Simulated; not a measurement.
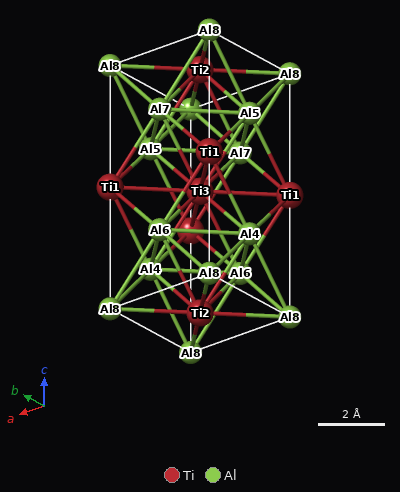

Figure 1. The structure as given in the input (ball-and-stick view of the cell of the calculation, seen at an oblique angle; atoms are numbered from 1 in the order of the input). An atom can appear more than once, as a periodic image.

**Ti3Al5: phonon calculation**

System: Ti3Al5 (P4/mmm, 8 atoms in the cell).
Method: DFT PBEsol, scalar-relativistic, plane waves, PAW, no spin polarisation.

The structure derives from a Materials Project entry. It belongs to a series of runs on one base structure; here: phonon dispersion, density of states and thermodynamics. Figures and captions count atoms from 1; the log counts them from 0 in places.

## Input
```yaml
crystal:
  lattice:
    - [3.8946420288, 0.0, 0.0]
    - [0.0, 3.8946420288, 0.0]
    - [0.0, 0.0, 8.2612405496]
  atoms:
    - { symbol: Ti, position: [0.0, 0.0, 0.5] }
    - { symbol: Ti, position: [0.5, 0.5, 0.0] }
    - { symbol: Ti, position: [0.5, 0.5, 0.5] }
    - { symbol: Al, position: [0.0, 0.5, 0.2522692278] }
    - { symbol: Al, position: [0.0, 0.5, 0.7477307722] }
    - { symbol: Al, position: [0.5, 0.0, 0.2522692278] }
    - { symbol: Al, position: [0.5, 0.0, 0.7477307722] }
    - { symbol: Al, position: [0.0, 0.0, 0.0] }
basis:
  ecutwfc: 420
kpoints:
  mp_grid: { grid: [12, 12, 4] }
hamiltonian:
  xc: pbesol
scf:
  occupations: { method: fermi_dirac, width: 0.15 }
output:
  eigenvalues: true
phonons:
  method: dfpt
  eigenvectors: true
  qmesh: [4, 4, 1]
  temperatures: { t_max: 1000, t_step: 100 }
  qpath:
    path:
      - [[0.0, 0.0, 0.0], [0.0, 0.5, 0.0], [0.5, 0.5, 0.0], [0.0, 0.0, 0.0], [0.0, 0.0, 0.5], [0.0, 0.5, 0.5], [0.5, 0.5, 0.5], [0.0, 0.0, 0.5]]
      - [[0.0, 0.5, 0.0], [0.0, 0.5, 0.5]]
      - [[0.5, 0.5, 0.0], [0.5, 0.5, 0.5]]
    npoints: 8
```

Launched with:
```bash
dft run input.yaml --threads 4 --pin off --max-ram 12288MiB --backend cpu --events-out ev --progress --plain --runs-dir out
```

## Output
```
band count auto-derived: 36 (N_el = 51.0; filled up to band 26; 34 by the electrons, moments and atoms)
Engine: dft, x86_64-unknown-linux-gnu
Pseudopotentials: kind: paw
Pseudopotential: Ti, paw, valence charge 12, recommended cutoff 420 eV (normal), Ti.paw
Pseudopotential: Al, paw, valence charge 3, recommended cutoff 420 eV (normal), Al.paw
Functional definition: PBEsol
  exchange = pbesol_x
  correlation = pbesol_c
Crystal: 8 atoms, lattice volume = 125.308 Å³
Basis set: ecut = 420 eV, 2467 PW (Γ), exchange–correlation on 54×54×120 points (8 copies of the dense FFT grid, shifted against one another)
Bands: 36, of which v1, the nominal top of the filled ones, is band 26 counted from 1 (25 counted from 0)
Symmetry: 16 space group operations
k-points: 84 of 576
Non-local potential: Ti, projectors of the file, l = 0: 3, l = 1: 2, l = 2: 3, l = 3: 1
Non-local potential: Al, projectors of the file, l = 0: 2, l = 1: 2, l = 2: 1
PAW form: soft (Blöchl's): semilocal exchange-correlation on the pseudo side does not see the compensation charge
PAW frozen core: Ti, regenerated for the run's functional, and the local potential with it (the file was generated under x = pbe(κ = 0.804, μ = 0.2195149727645171), c = pbe(β = 0.06672455060314922))
PAW frozen core: Al, regenerated for the run's functional, and the local potential with it (the file was generated under x = pbe(κ = 0.804, μ = 0.2195149727645171), c = pbe(β = 0.06672455060314922))
PAW one-centre angular grid: Ti, 590 points (default); XC on 64 Gauss nodes
PAW one-centre angular grid: Al, 110 points (default); XC on 64 Gauss nodes
Initial density: superposition of atomic densities (neutral atoms: chi_scale 0, normalization atom), corrected by the library's trained network
Initial wavefunctions: pseudopotential atomic-orbital guess
Functional: x = pbesol(κ = 0.804, μ = 0.12345679012345678), c = pbesol(β = 0.046)
SCF iter   1: F=—  HF=-10047.896645 eV  |F-HF|=—  |Δ(HF+E_count)|=         —  Δρ=1.18e-2  dr2=5.31e-1  ethr=1.77e-3  ⟨swp⟩=6.3  Hψ=13882  notcnv=0
preconditioner: auto → Kerker (q_TF=auto, 2.349 Å⁻¹)  [metal: Δε(μ)=0.012 eV  Ē_g=4.986 eV  σ=0.150 eV  W_gap=0.02  n_scr=30 (ndim 8)  ℏωp=17.2 eV  f_vac=0.000  D(μ)=5.03/eV (n_scr^D=38)]
SCF iter   2: F=—  HF=-10047.870730 eV  |F-HF|=—  |Δ(HF+E_count)|=   2.59e-2  Δρ=5.94e-3  dr2=1.49e-1  ethr=1.04e-3  ⟨swp⟩=1.2  Hψ=3726  notcnv=0
SCF iter   3: F=—  HF=-10047.861290 eV  |F-HF|=—  |Δ(HF+E_count)|=   9.44e-3  Δρ=6.05e-4  dr2=5.26e-4  ethr=2.91e-4  ⟨swp⟩=1.6  Hψ=3087  notcnv=0
SCF iter   4: F=—  HF=-10047.861249 eV  |F-HF|=—  |Δ(HF+E_count)|=   4.02e-5  Δρ=1.21e-4  dr2=4.51e-5  ethr=1.03e-6  ⟨swp⟩=2.0  Hψ=3837  notcnv=0
SCF iter   5: F=—  HF=-10047.861244 eV  |F-HF|=—  |Δ(HF+E_count)|=   5.51e-6  Δρ=2.66e-5  dr2=1.56e-6  ethr=8.85e-8  ⟨swp⟩=2.1  Hψ=3813  notcnv=0
SCF iter   6: F=—  HF=-10047.861241 eV  |F-HF|=—  |Δ(HF+E_count)|=   2.41e-6  Δρ=7.99e-6  dr2=1.08e-7  ethr=3.05e-9  ⟨swp⟩=2.1  Hψ=4193  notcnv=0
SCF iter   7: F=—  HF=-10047.861241 eV  |F-HF|=—  |Δ(HF+E_count)|=   2.51e-8  Δρ=1.44e-6  dr2=3.01e-9  ethr=2.11e-10  ⟨swp⟩=2.1  Hψ=4445  notcnv=0
SCF iter   8: F=—  HF=-10047.861241 eV  |F-HF|=—  |Δ(HF+E_count)|=  7.75e-10  Δρ=2.89e-7  dr2=1.31e-10  ethr=5.91e-12  ⟨swp⟩=2.0  Hψ=4158  notcnv=0
SCF iter   9: F=-10047.861241 eV  HF=-10047.861241 eV  |F-HF|=0.00e0  |Δ(HF+E_count)|=  1.82e-11  Δρ=6.00e-8  dr2=5.66e-12  ethr=1.00e-12  ⟨swp⟩=5.7  Hψ=12107  notcnv=0
the search or the solves at the SCF's close seem to have found levels that the self-consistency loop had missed (the run counts 1). By its estimate they hold 2.10e-11 electrons. The energies and the density leave them out; if the run goes on with those levels, later outputs use occupations computed again with them
SCF 1 converged in 9 iterations: F = -10047.861241 eV  dr2 = 5.66e-12
  greatest PAW one-centre occupation: 0.999 electrons in one spin orbital (limit 2), on the Ti atom at site 0 (counted from 0), in its partial waves of l = 0
```

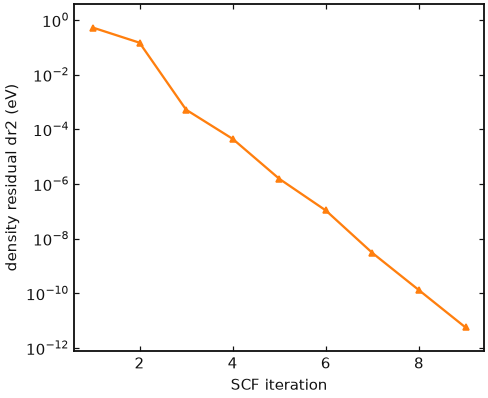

Figure 2. Convergence of the self-consistent field: density residual dr2 against the SCF iteration. The residual falls at every step.

```
phonons: the bands overlap, so this run is a metal and interpolates without the dipole-dipole term. If the crystal is really an insulator or semiconductor, its LO-TO splitting is missing
NSCF: frozen V_eff on 84 k-points
NSCF: frozen V_eff on 147 k-points
DFPT response loops at q = (0, 0, 0) (fractional): preconditioner auto → Kerker (q_TF=auto, 2.349 Å⁻¹) (partly filled bands, converged f_vac=0.000); β = 1.00, the filter's whole step (`scf.mixing.beta` (0.50) is not read by the response loops under this deck's `scf.mixing.preconditioner`; to damp them name `kerker` or `kerker_dos`, under which they read `scf.mixing.beta`, and type it under 1.00, their step now; both keys bind the ground state too); Broyden in place of MSR1
NSCF: frozen V_eff on 504 k-points
DFPT response loops at q = (0, 0.25, 0) (fractional): mixed as the last ones told, above
NSCF: frozen V_eff on 294 k-points
DFPT response loops at q = (0, -0.5, 0) (fractional): mixed as the last ones told, above
NSCF: frozen V_eff on 864 k-points
DFPT response loops at q = (0.25, 0.25, 0) (fractional): mixed as the last ones told, above
NSCF: frozen V_eff on 504 k-points
DFPT response loops at q = (0.25, -0.5, 0) (fractional): mixed as the last ones told, above
NSCF: frozen V_eff on 294 k-points
DFPT response loops at q = (-0.5, -0.5, 0) (fractional): mixed as the last ones told, above
SCF converged after 9 iterations
Free energy (F): -10047.861241 eV
Harris-Foulkes:  -10047.861241 eV  (|F-HF|=0.00e0)
Internal energy: -10047.475991 eV  (E = F + TS)
E sigma→0 (E₀):  -10047.668616 eV
Entropy (-TS):   -0.385251 eV (-48.156 meV/atom)
Fermi energy:    10.603070 eV
--- Per-component energies (eV) ---
  E_band       = -471.642778
  E_kinetic    = 940.338493
  E_local      = -3673.408525  (includes V_loc(G=0)·N_el)
  E_nonlocal   = 83.234359
  E_hartree    = 1613.173199
  E_xc         = -490.727327
  E_vxc        = -515.013574  (∫ρ·V_xc dr)
  E_paw        = -5343.935770  (= ΣΔE_a)
  E_vpaw       = -533.140353  (= ΣTr[D̂ρ^β])
  E_aug_tail   = 0.000345  (compensation charges beyond the density's cutoff)
  E_ewald      = -3176.664613
  E_core_change = 0.513848  (= ΣΔE_core)
  E_smearing   = -0.385251  (= −TS)
  E_closure    = -0.000000  (closes the sum)
  Σ components = -10047.861241   (vs F -10047.861241, Δ=0.00e0)
--- Band table (eV; the first three rows and the last of 84) ---
  k-point 0: bands = ["-45.8413", "-45.7241", "-45.3967", "-22.2580", "-22.2456", "-22.2456", "-22.2378", "-22.2032", "-22.2032", "-21.8626", "-21.6335", "-21.6335", "0.6960", "2.3915", "4.0556", "7.5234", "8.2399", "8.5832", "8.5832", "8.6643", "9.0211", "9.6088", "9.6088", "9.7547", "10.3924", "10.7678", "10.7678", "11.2638", "11.6101", "12.6396", "12.7804", "12.8015", "12.8015", "13.2659", "13.2659", "14.1870"]
  k-point 1: bands = ["-45.8413", "-45.7241", "-45.3967", "-22.2568", "-22.2456", "-22.2456", "-22.2389", "-22.2033", "-22.2033", "-21.8626", "-21.6335", "-21.6335", "0.8075", "2.0070", "4.6592", "7.2947", "7.5548", "8.5924", "8.6119", "8.6119", "9.4993", "9.4993", "9.6590", "9.7560", "10.5341", "10.9729", "10.9729", "11.2607", "11.2786", "12.7432", "12.7432", "12.8886", "12.9017", "12.9017", "12.9470", "14.1866"]
  k-point 2: bands = ["-45.8413", "-45.7241", "-45.3967", "-22.2555", "-22.2456", "-22.2456", "-22.2402", "-22.2033", "-22.2033", "-21.8626", "-21.6335", "-21.6335", "0.9840", "1.6411", "5.5423", "6.2800", "7.5899", "8.5187", "8.6451", "8.6451", "9.4008", "9.4008", "9.7573", "10.1584", "10.5156", "10.9694", "11.2108", "11.2108", "11.2576", "12.4551", "12.4551", "12.8166", "12.8166", "13.0457", "13.7128", "13.7540"]
  k-point 83: bands = ["-45.8394", "-45.7029", "-45.4147", "-22.2867", "-22.2867", "-22.2656", "-22.2656", "-22.2365", "-22.2357", "-21.8733", "-21.5846", "-21.5846", "4.6246", "5.3443", "5.3443", "6.0281", "6.0281", "6.0772", "6.4658", "6.6186", "8.1514", "8.1514", "9.5151", "9.5151", "9.5485", "9.7870", "10.0940", "11.9264", "11.9830", "12.2183", "12.4027", "12.5874", "12.8377", "12.9732", "13.2650", "13.2650"]
--- Phonons (Γ-DFPT): 11 representative perturbations + reference (Σ response iterations 34) ---
  ASR residual: 3.709e-3 → 0.000e0 eV/Å²; symmetrization residual: 8.588e-6 eV/Å²
  ASR residual per site (eV/Å²): 2.14e-3 3.71e-3 2.59e-3 6.23e-5 6.23e-5 6.23e-5 6.23e-5 4.66e-5
  Γ frequencies (cm⁻¹): 0.00 0.00 0.00 137.45 174.51 174.51 197.40 197.40 225.62 252.56 252.56 279.58 280.91 283.86 290.06 290.15 290.15 311.73 311.73 322.14 325.11 325.11 337.87 337.87
--- Phonons (arbitrary-q DFPT): 6 irreducible q on the 4×4×1 mesh ---
  q = [0.0000, 0.0000, 0.0000] (star 1, of the zone-centre solve; hermiticity 1.51e-6, symmetrization 1.82e-12): -0.00 -0.00 0.00 137.45 174.51 174.51 197.40 197.40 225.62 252.56 252.56 279.58 280.91 283.86 290.06 290.15 290.15 311.73 311.73 322.14 325.11 325.11 337.87 337.87
  q = [0.0000, 0.2500, 0.0000] (star 4, 18 solved perturbations on 252 of 576 k-point pairs; hermiticity 1.54e-6, symmetrization 7.32e-14): 94.84 108.06 133.48 137.18 172.20 193.83 196.15 221.41 247.58 248.75 260.45 265.12 266.70 271.40 286.78 288.38 295.38 300.03 309.45 316.32 317.14 320.69 330.00 330.15
  q = [0.0000, -0.5000, 0.0000] (star 2, 18 solved perturbations on 147 of 576 k-point pairs; hermiticity 1.41e-6, symmetrization 5.44e-14): 111.17 182.16 189.16 197.41 198.74 201.67 202.26 202.41 227.25 229.68 253.99 265.84 265.93 270.48 274.08 289.83 297.74 299.48 303.69 304.68 308.07 312.50 313.73 332.87
  q = [0.2500, 0.2500, 0.0000] (star 4, 11 solved perturbations in 3960 linear systems a pass and spin channel, the states on 432 of 576 k-point pairs; hermiticity 2.01e-6, symmetrization 4.74e-13): 97.29 119.73 157.38 181.33 186.90 198.68 201.94 218.52 229.77 230.32 247.40 254.21 262.81 268.38 270.77 282.19 298.22 299.36 308.98 312.61 316.14 334.65 335.57 337.60
  q = [0.2500, -0.5000, 0.0000] (star 4, 18 solved perturbations on 252 of 576 k-point pairs; hermiticity 1.80e-6, symmetrization 2.37e-14): 135.49 162.45 165.81 185.08 197.71 205.79 205.87 209.36 216.21 221.02 230.78 232.81 236.32 245.39 286.26 290.43 291.12 297.97 314.94 325.57 330.39 332.45 337.03 337.61
  q = [-0.5000, -0.5000, 0.0000] (star 1, 11 solved perturbations in 1365 linear systems a pass and spin channel, the states on 147 of 576 k-point pairs; hermiticity 1.39e-6, symmetrization 6.02e-13): 154.87 154.87 160.59 183.66 187.79 188.34 188.79 188.79 208.65 211.17 212.67 223.22 223.22 251.03 276.45 276.45 301.05 301.05 321.46 335.63 344.41 344.41 345.02 350.36
  sum rule: each row above includes the acoustic sum rule's correction from the zone centre's row sums; it moved no ω² by more than (4.59 cm⁻¹)²
  mesh force constants: q→R imaginary residual 1.46e-18; ASR residual 3.709e-3 → 0.000e0 eV/Å²; symmetrization residual 9.770e-15 eV/Å²
  interpolated dispersion: 75 rows × 24 modes
  density of states and harmonic sums: on the 16×16×8 q-mesh, interpolated from the force constants of a 4×4×1 supercell (no non-analytic term)
  largest difference from the sums on the solved wave vectors: F 3.85e-2 eV, S 5.45e-5 and C_V 1.60e-5 eV/K
  zero-point energy: 0.368913 eV/cell   skipped modes (ω ≤ 0): 3   left out of the sums: 6.10e-5 of the cell's modes: C_V's classical limit lies that fraction below 3 k_B per atom; for a crystal, a wire or a layer, F and S can be off by more, and a phonons.interpolated_qmesh denser along its periods is the remedy for the sampling
```

## File phthermo.tsv
```
# format = dft-phthermo/1
# interpolated_qmesh = 16 16 8
# force_constants_supercell = 4 4 1
# published_state_doubts = bands_taken_in
# non_analytic_term = not included (the non-analytic LO-TO correction is not applied to the interpolated dynamical matrix; polar crystals: no LO-TO splitting at GAMMA, and LO and other optical branches, acoustic branches and sound speeds, and with them the density of states and the thermodynamics, can be off between the wave vectors that the force constants were sampled on, most near GAMMA; a larger extent of the force constants narrows that region and is not shown to mend the acoustic slopes)
# zero_point_energy_ev = 3.6891302353e-1
# n_skipped_modes = 3
# share_of_modes_left_out = 6.1035156250e-5
# rigid_motions_known_by = geometry
# t_k	f_vib_ev	s_ev_per_k	c_v_ev_per_k
0.0000	3.6891302353e-1	0.0000000000e0	0.0000000000e0
100.0000	3.5846565423e-1	3.7540810801e-4	8.2934954507e-4
200.0000	2.7761175897e-1	1.2307703918e-3	1.5835653792e-3
300.0000	1.1816717370e-1	1.9275930582e-3	1.8292156107e-3
400.0000	-1.0273706395e-1	2.4692793315e-3	1.9284527219e-3
500.0000	-3.7219109853e-1	2.9053946617e-3	1.9770684244e-3
600.0000	-6.8139479477e-1	3.2684750346e-3	2.0042317196e-3
700.0000	-1.0241344077e0	3.5787747327e-3	2.0208749842e-3
800.0000	-1.3958313057e0	3.8493848657e-3	2.0317855450e-3
900.0000	-1.7929862151e0	4.0891551906e-3	2.0393156691e-3
1000.0000	-2.2128437759e0	4.3043134319e-3	2.0447270039e-3
```

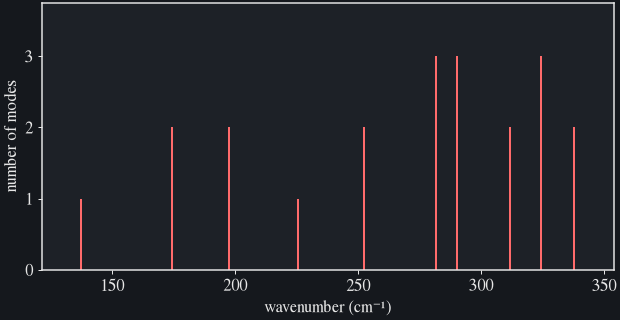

Figure 3. Optical phonons at the zone centre (no LO–TO term); neighbouring modes closer than 3 cm⁻¹ are counted in one stick. 21 modes from 137 to 338 cm⁻¹, none imaginary.

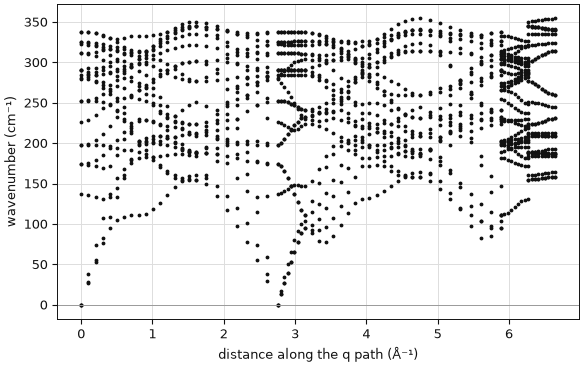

Figure 4. Phonon frequencies along the path of the input (imaginary ones negative). The highest is 354 cm⁻¹; no branch is clearly imaginary on this path.

## Results in brief

| quantity | value |
| --- | --- |
| outcome | converged |
| space group (tolerance 0.01 Å) | P4/mmm (123) |
| electrons treated | 51 |
| free energy | −10047.8612 eV |
| Fermi energy | 10.603 eV |
| gap on the k-point mesh | none (metallic) |
| hardware | 4 threads of AMD EPYC (Zen 5), 32 GiB of memory available, shared host |
| wall time | 13 min (CPU time 50 min) |
| peak memory | 4.5 GiB |

## Notes

Results are sensitive to the k-point mesh.
